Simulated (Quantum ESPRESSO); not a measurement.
# Run report: TiSi, geometry relaxation (part 3 of 3)

Continued. System: TiSi (P1, 4 atoms in the cell). Method: Kohn-Sham DFT of a periodic cell, PW86PBE with D2, SPMS 1.0 PBE, no spin polarisation (Quantum ESPRESSO 7.5); cutoff 761.92 eV, 4×4×3 k-mesh, Gaussian smearing of 0.2 eV. The structure derives from a Materials Project entry. The settings are looser than a standard set-up, so the numbers are not reference values.

Geometry of the input (Å; fractional positions):
```
-3.6324  0.0000  0.0000
0.0000  0.0000  3.8039
0.0000  4.2352  0.0000
Ti 0.0326  0.9028  0.5228
Ti 0.5326  0.9028  0.0228
Si 0.4674  0.5972  0.4772
Si 0.9674  0.5972  0.9772
```

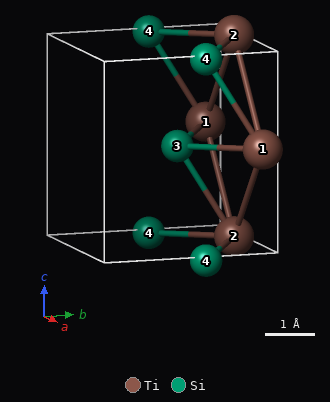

The structure as given in the input (ball-and-stick view of the cell of the calculation, seen slightly off an axis; atoms are numbered from 1 in the order of the input). An atom can appear more than once, as a periodic image.

Key numbers:

| quantity | value |
| --- | --- |
| outcome | converged |
| space group (tolerance 0.01 Å) | P1 (1) → Cmmm (65) |
| electrons treated | 32 |
| free energy | −3426.2377 eV |
| Fermi energy | 13.571 eV |
| gap on the k-point mesh | none (metallic) |
| final volume | 58.52 Å³ |
| largest force (length of the vector) at the end | 0.009 eV/Å |
| final cell | a = 3.632 Å, b = 3.804 Å, c = 4.235 Å, α = 90.00°, β = 90.00°, γ = 90.00° |
| wall time | 4.4 min |
| peak memory | 0.07 GiB |

Notes:

Settings chosen away from the usual ones: ecut_scale set to 0.8. The settings depart from the standard set-up of this series, which can bear on the numbers. Further notes kept with the run: potentials made for another functional; D2 scale of PBE kept for another functional. Points of doubt noted for this run: coarse mesh; d2 scale of pbe kept for another functional; potentials made for another functional.

Hardware used: one thread of Intel Xeon Platinum 8488C (Sapphire Rapids). The host was shared with other jobs.
